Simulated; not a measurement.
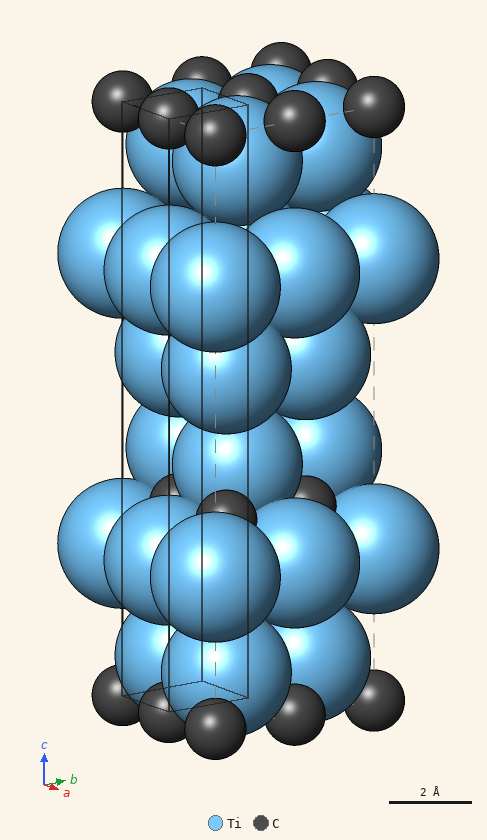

The image is a space-filling drawing of a crystal, viewed slightly off an axis. The conventional unit cell (solid box) is repeated to 2×2×1 cells. Cell: a = 3.103 Å, b = 3.103 Å, c = 14.648 Å, α = 90.00°, β = 90.00°, γ = 120.00°.

What structure is drawn here?

The formula is Ti₂C. Space group: R-3m (No. 166). Lattice: rhombohedral (trigonal R). Cell content 6 Ti, 3 C; Z = 3.

The structure comes from a structure listed in the Materials Project. It was relaxed with the program, DFT PBE, scalar-relativistic, plane waves, PAW under a constraint or pressure on the cell, so some stress remains.

Run time: the run behind this (3 atoms in its input) needed 2.2 min on one thread (processor not recorded). The program was a development build.
